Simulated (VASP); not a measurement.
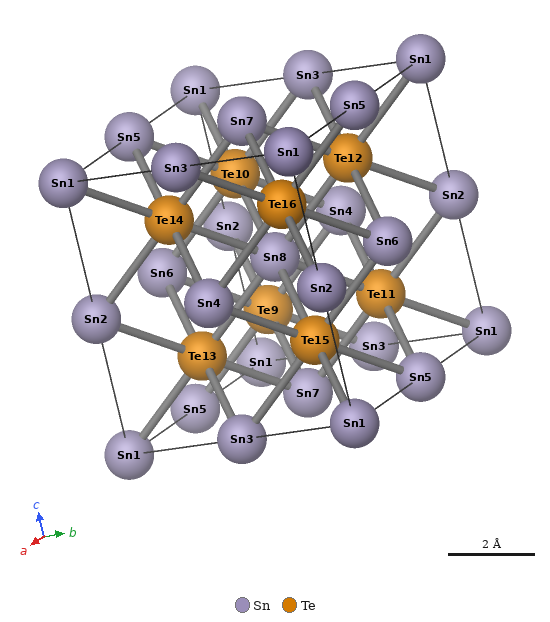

Figure 1. The input geometry (ball-and-stick view of the cell of the calculation, seen slightly off an axis; atoms are numbered from 1 in the order of the input).

## Core levels calculation, with input and output: SnTe (part 1 of 2)

SnTe (Fm-3m, 16 atoms in the cell), computed with Kohn-Sham DFT of a periodic cell, PBEsol, VASP PAW PBE potentials, recommended, no spin polarisation (VASP 6.6.1).

The structure derives from an entry of the Crystallography Open Database.

OSZICAR
```
N       E                     dE             d eps       ncg     rms          rms(c)
DAV:   1     0.184754912942E+04    0.18475E+04   -0.67938E+04  3920   0.199E+03
DAV:   2     0.288890072963E+03   -0.15587E+04   -0.15219E+04  3840   0.589E+02
DAV:   3    -0.357519333479E+02   -0.32464E+03   -0.30753E+03  4328   0.214E+02
DAV:   4    -0.657987966656E+02   -0.30047E+02   -0.29007E+02  4512   0.618E+01
DAV:   5    -0.671131850778E+02   -0.13144E+01   -0.13052E+01  4952   0.131E+01    0.125E+01
DAV:   6    -0.667305628009E+02    0.38262E+00   -0.11349E+00  4880   0.422E+00    0.877E+00
DAV:   7    -0.667328775638E+02   -0.23148E-02   -0.66759E-01  4528   0.244E+00    0.957E-01
DAV:   8    -0.667105233886E+02    0.22354E-01   -0.11488E-01  4392   0.134E+00    0.944E-01
DAV:   9    -0.667117362290E+02   -0.12128E-02   -0.93692E-03  5136   0.267E-01    0.130E-01
DAV:  10    -0.667115272035E+02    0.20903E-03   -0.15947E-03  4784   0.154E-01    0.804E-02
DAV:  11    -0.667115543945E+02   -0.27191E-04   -0.16425E-04  4560   0.384E-02    0.205E-02
DAV:  12    -0.667115521655E+02    0.22290E-05   -0.21297E-05  4912   0.203E-02    0.152E-02
DAV:  13    -0.667115523975E+02   -0.23202E-06   -0.17935E-06  2816   0.450E-03
   1 F= -.66711552E+02 E0= -.66711845E+02  d E =0.877859E-03
```

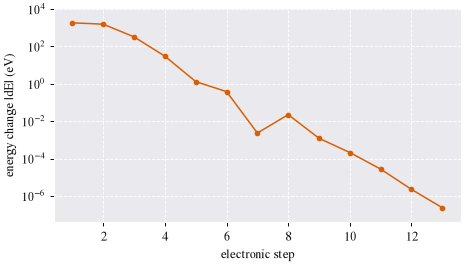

Figure 2. Convergence of the self-consistent field: energy change |dE| against the electronic step. It takes 13 electronic steps. The density is held fixed in the first few steps, and dE rises again when its update begins.

Parts of OUTCAR
```
SYSTEM = SnTe
   PREC = Accurate
   ENCUT = 520
   EDIFF = 1E-6
   ISMEAR = 1
   LREAL = .False.
   LASPH = .True.
   NELM = 80
   ISIF = 2
   GGA = PS

 ion  position               nearest neighbor table
   1  0.000  0.000  0.000-  10 3.15  11 3.15  12 3.15  13 3.15  14 3.15  15 3.15
   2  0.000  0.000  0.500-   9 3.15  11 3.15  12 3.15  13 3.15  14 3.15  16 3.15
   3  0.000  0.500  0.000-   9 3.15  10 3.15  12 3.15  13 3.15  15 3.15  16 3.15
   4  0.000  0.500  0.500-   9 3.15  10 3.15  11 3.15  14 3.15  15 3.15  16 3.15
   5  0.500  0.000  0.000-   9 3.15  10 3.15  11 3.15  14 3.15  15 3.15  16 3.15
   6  0.500  0.000  0.500-   9 3.15  10 3.15  12 3.15  13 3.15  15 3.15  16 3.15
   7  0.500  0.500  0.000-   9 3.15  11 3.15  12 3.15  13 3.15  14 3.15  16 3.15
   8  0.500  0.500  0.500-  10 3.15  11 3.15  12 3.15  13 3.15  14 3.15  15 3.15
   9  0.250  0.250  0.250-   2 3.15   3 3.15   4 3.15   5 3.15   6 3.15   7 3.15
  10  0.250  0.250  0.750-   1 3.15   3 3.15   4 3.15   5 3.15   6 3.15   8 3.15
  11  0.250  0.750  0.250-   1 3.15   2 3.15   4 3.15   5 3.15   7 3.15   8 3.15
  12  0.250  0.750  0.750-   1 3.15   2 3.15   3 3.15   6 3.15   7 3.15   8 3.15
  13  0.750  0.250  0.250-   1 3.15   2 3.15   3 3.15   6 3.15   7 3.15   8 3.15
  14  0.750  0.250  0.750-   1 3.15   2 3.15   4 3.15   5 3.15   7 3.15   8 3.15
  15  0.750  0.750  0.250-   1 3.15   3 3.15   4 3.15   5 3.15   6 3.15   8 3.15
  16  0.750  0.750  0.750-   2 3.15   3 3.15   4 3.15   5 3.15   6 3.15   7 3.15

  LATTYP: Found a face centered cubic cell.
 ALAT       =    12.6034000000

  Lattice vectors:

 A1 = (   0.0000000000,   6.3017000000,   6.3017000000)
 A2 = (   6.3017000000,   0.0000000000,   6.3017000000)
 A3 = (   6.3017000000,   6.3017000000,   0.0000000000)

Analysis of symmetry for initial positions (statically):
=====================================================================
 Subroutine PRICEL returns following result:

  LATTYP: Found a face centered cubic cell.
 ALAT       =     6.3017000000

  Lattice vectors:

 A1 = (   0.0000000000,   3.1508500000,   3.1508500000)
 A2 = (   3.1508500000,   0.0000000000,   3.1508500000)
 A3 = (   3.1508500000,   3.1508500000,   0.0000000000)

   8 primitive cells build up your supercell.

 Routine SETGRP: Setting up the symmetry group for a
 face centered cubic supercell.

 Subroutine GETGRP returns: Found 48 space group operations
 (whereof 48 operations were pure point group operations)
 out of a pool of 48 trial point group operations.

The static configuration has the point symmetry O_h .

Analysis of symmetry for dynamics (positions and initial velocities):
=====================================================================
 Subroutine PRICEL returns following result:

  LATTYP: Found a face centered cubic cell.
 ALAT       =     6.3017000000

  Lattice vectors:

 A1 = (   0.0000000000,   3.1508500000,   3.1508500000)
 A2 = (   3.1508500000,   0.0000000000,   3.1508500000)
 A3 = (   3.1508500000,   3.1508500000,   0.0000000000)

   8 primitive cells build up your supercell.

 Routine SETGRP: Setting up the symmetry group for a
 face centered cubic supercell.

 Subroutine GETGRP returns: Found 48 space group operations
 (whereof 48 operations were pure point group operations)
 out of a pool of 48 trial point group operations.

The dynamic configuration has the point symmetry O_h .

 Subroutine INISYM returns: Found 48 space group operations
 (whereof 48 operations are pure point group operations),
 and found     8 'primitive' translations

----------------------------------------------------------------------------------------

                                     Primitive cell

  volume of cell :      62.5624

  direct lattice vectors                    reciprocal lattice vectors
     0.000000000  3.150850000  3.150850000    -0.158687338  0.158687338  0.158687338
     3.150850000  0.000000000  3.150850000     0.158687338 -0.158687338  0.158687338
     3.150850000  3.150850000  0.000000000     0.158687338  0.158687338 -0.158687338

  length of vectors
     4.455974803  4.455974803  4.455974803     0.274854533  0.274854533  0.274854533

  position of ions in fractional coordinates (direct lattice)
     0.000000000  0.000000000  0.000000000
     0.500000000  0.500000000  0.500000000

  ion indices of the primitive-cell ions
   primitive index   ion index
                 1           1
                 2           9

----------------------------------------------------------------------------------------

 KPOINTS: regular mesh

Automatic generation of k-mesh.
 Grid dimensions read from file:
 generate k-points for:    7    7    7

 Generating k-lattice:

  Cartesian coordinates                     Fractional coordinates (reciprocal lattice)
    -0.011334810  0.011334810  0.011334810     0.142857143  0.000000000  0.000000000
     0.011334810 -0.011334810  0.011334810     0.000000000  0.142857143  0.000000000
     0.011334810  0.011334810 -0.011334810     0.000000000  0.000000000  0.142857143

  Length of vectors
     0.019632467  0.019632467  0.019632467

  Shift w.r.t. Gamma in fractional coordinates (k-lattice)
     0.000000000  0.000000000  0.000000000

 Subroutine IBZKPT returns following result:
 ===========================================

 Found     20 irreducible k-points:

 Following reciprocal coordinates:
            Coordinates               Weight
  0.000000  0.000000  0.000000      1.000000
  0.142857  0.000000  0.000000      8.000000
  0.285714  0.000000  0.000000      8.000000
  0.428571  0.000000  0.000000      8.000000
  0.142857  0.142857  0.000000      6.000000
  0.285714  0.142857  0.000000     24.000000
  0.428571  0.142857  0.000000     24.000000
 -0.428571  0.142857  0.000000     24.000000
 -0.285714  0.142857  0.000000     24.000000
 -0.142857  0.142857  0.000000     12.000000
  0.285714  0.285714  0.000000      6.000000
  0.428571  0.285714  0.000000     24.000000
 -0.428571  0.285714  0.000000     24.000000
 -0.285714  0.285714  0.000000     12.000000
  0.428571  0.428571  0.000000      6.000000
 -0.428571  0.428571  0.000000     12.000000
  0.428571  0.285714  0.142857     24.000000
 -0.428571  0.285714  0.142857     48.000000
 -0.428571  0.428571  0.142857     24.000000
 -0.285714  0.428571  0.142857     24.000000
   k-points           NKPTS =     20   k-points in BZ     NKDIM =     20   number of bands    NBANDS=     96
   number of dos      NEDOS =    301   number of ions     NIONS =     16
   total plane-waves  NPLWV = 343000
   dimension x,y,z NGX =    70 NGY =   70 NGZ =   70
   dimension x,y,z NGXF=   140 NGYF=  140 NGZF=  140
   ions per type =               8   8
   NGX,Y,Z   is equivalent  to a cutoff of  13.06, 13.06, 13.06 a.u.
   NGXF,Y,Z  is equivalent  to a cutoff of  26.12, 26.12, 26.12 a.u.
 SYSTEM =  SnTe
   PREC   = accura    normal or accurate (medium, high low for compatibility)
   ISTART =      0    job   : 0-new  1-cont  2-samecut
   ICHARG =      2    charge: 1-file 2-atom 10-const
   ISPIN  =      1    spin polarized calculation?
   LNONCOLLINEAR =      F non collinear calculations
   LSORBIT =      F    spin-orbit coupling
   LASPH  =      T    aspherical Exc in radial PAW
   ENCUT  =  520.0 eV  38.22 Ry    6.18 a.u.  16.57 16.57 16.57*2*pi/ulx,y,z
   NELM   =     80;   NELMIN=  2; NELMDL= -5     # of ELM steps
   EDIFF  = 0.1E-05   stopping-criterion for ELM
   LREAL  =      F    real-space projection
   EDIFFG = 0.1E-04   stopping-criterion for IOM
   NSW    =      0    number of steps for IOM
   IBRION =     -1    ionic relax: 0-MD 1-quasi-New 2-CG
   NFREE  =      0    steps in history (QN), initial steepest desc. (CG)
   ISIF   =      2    stress and relaxation
   ISYM   =      2    0-nonsym 1-usesym 2-fastsym
   POTIM  = 0.5000    time-step for ionic-motion
   TEBEG  =    0.0;   TEEND  =   0.0 temperature during run
   PSTRESS=    0.0 pullay stress
   NELECT =     160.0000    total number of electrons
   NUPDOWN=      -1.0000    fix difference up-down
   EMIN   =  10.00;   EMAX   =-10.00  energy-range for DOS
   EFERMI =   0.00;   METHOD = LEGACY
   ISMEAR =     1;   SIGMA  =   0.10  broadening in eV -4-tet -1-fermi 0-gaus
   EFERMI_NEDOS =   21; number of points for ismear=-14 and -15
   IALGO  =     38    algorithm
   IMIX   =      4    mixing-type and parameters
     AMIX     =   0.40;   BMIX     =  1.00
     AMIX_MAG =   1.60;   BMIX_MAG =  1.00
  volume/ion in A,a.u.               =      31.28       211.10
  Fermi-wavevector in a.u.,A,eV,Ry     =   1.119387  2.115336 17.048485  1.253028
  Thomas-Fermi vector in A             =   2.256026
   LORBIT       =      0    0 simple, 1 ext, 2 COOP (PROOUT), +10 PAW based schemes
   GGA     = PS    functional components
   LHFCALC =     F    Hartree Fock is set to
   AEXX    =    0.0000 exact exchange contribution
   IVDW    =     0    specifies the selected vdW correction
   LEPSILON=     F    determine dielectric tensor
   LRPA    =     F    only Hartree local field effects (RPA)
 non-spin polarized calculation
 Methfessel and Paxton  Order N= 1 SIGMA  =   0.10
  energy-cutoff  :      520.00
  volume of cell :      500.50
 maximum number of plane-waves:     13539
 NGX is ok and might be reduce to    70
   NGX = 33   NGY = 33   NGZ = 33

 number of electron     160.0000019 magnetization

 Free energy of the ion-electron system (eV)
  ---------------------------------------------------
  ext. energy  EPLUGINS =         0.00000000
  ---------------------------------------------------
  free energy    TOTEN  =       -66.71155240 eV

  energy without entropy =      -66.71243026  energy(sigma->0) =      -66.71184502

 the core state eigenenergies are
   1-  1s -28996.5667  2s  -4368.0354  2p  -3919.6613  3s   -834.2198  3p   -687.7680
       3d   -462.4851  4s   -123.0636  4p    -78.8354
   2-  1s -28996.5667  2s  -4368.0354  2p  -3919.6613  3s   -834.2198  3p   -687.7680
       3d   -462.4851  4s   -123.0636  4p    -78.8354
   3-  1s -28996.5667  2s  -4368.0354  2p  -3919.6613  3s   -834.2198  3p   -687.7680
       3d   -462.4851  4s   -123.0636  4p    -78.8354
   4-  1s -28996.5667  2s  -4368.0354  2p  -3919.6613  3s   -834.2198  3p   -687.7680
       3d   -462.4851  4s   -123.0636  4p    -78.8354
   5-  1s -28996.5667  2s  -4368.0354  2p  -3919.6613  3s   -834.2198  3p   -687.7680
       3d   -462.4851  4s   -123.0636  4p    -78.8354
   6-  1s -28996.5667  2s  -4368.0354  2p  -3919.6613  3s   -834.2198  3p   -687.7680
       3d   -462.4851  4s   -123.0636  4p    -78.8354
   7-  1s -28996.5667  2s  -4368.0354  2p  -3919.6613  3s   -834.2198  3p   -687.7680
       3d   -462.4851  4s   -123.0636  4p    -78.8354
   8-  1s -28996.5667  2s  -4368.0354  2p  -3919.6613  3s   -834.2198  3p   -687.7680
       3d   -462.4851  4s   -123.0636  4p    -78.8354
   9-  1s -31609.4686  2s  -4837.0374  2p  -4340.4348  3s   -953.2463  3p   -791.9043
       3d   -548.1546  4s   -152.7419  4p   -102.7805  4d    -30.1026
  10-  1s -31609.4686  2s  -4837.0374  2p  -4340.4348  3s   -953.2463  3p   -791.9043
       3d   -548.1546  4s   -152.7419  4p   -102.7805  4d    -30.1026
  11-  1s -31609.4686  2s  -4837.0374  2p  -4340.4348  3s   -953.2463  3p   -791.9043
       3d   -548.1546  4s   -152.7419  4p   -102.7805  4d    -30.1026
  12-  1s -31609.4686  2s  -4837.0374  2p  -4340.4348  3s   -953.2463  3p   -791.9043
       3d   -548.1546  4s   -152.7419  4p   -102.7805  4d    -30.1026
  13-  1s -31609.4686  2s  -4837.0374  2p  -4340.4348  3s   -953.2463  3p   -791.9043
       3d   -548.1546  4s   -152.7419  4p   -102.7805  4d    -30.1026
  14-  1s -31609.4686  2s  -4837.0374  2p  -4340.4348  3s   -953.2463  3p   -791.9043
       3d   -548.1546  4s   -152.7419  4p   -102.7805  4d    -30.1026
  15-  1s -31609.4686  2s  -4837.0374  2p  -4340.4348  3s   -953.2463  3p   -791.9043
       3d   -548.1546  4s   -152.7419  4p   -102.7805  4d    -30.1026
  16-  1s -31609.4686  2s  -4837.0374  2p  -4340.4348  3s   -953.2463  3p   -791.9043
       3d   -548.1546  4s   -152.7419  4p   -102.7805  4d    -30.1026

 E-fermi :   6.8530     XC(G=0):  -9.6522     alpha+bet :-11.5066

 val. band max:        6.7543625649   @ k =   0.0000   0.0000   0.0000
 cond. band min:       6.8965402123   @ k =   0.0000   0.0000   0.0000
 fundamental gap:      0.1421776474
 Fermi energy:         6.8529639799
```

The VASP run behind this (16 atoms in its input) took 20 min (wall time) on one MPI rank of Intel Xeon Platinum 8488C (Sapphire Rapids). Command: `mpirun -np 1 vasp_std > vasp.out`. The host was shared with other jobs.
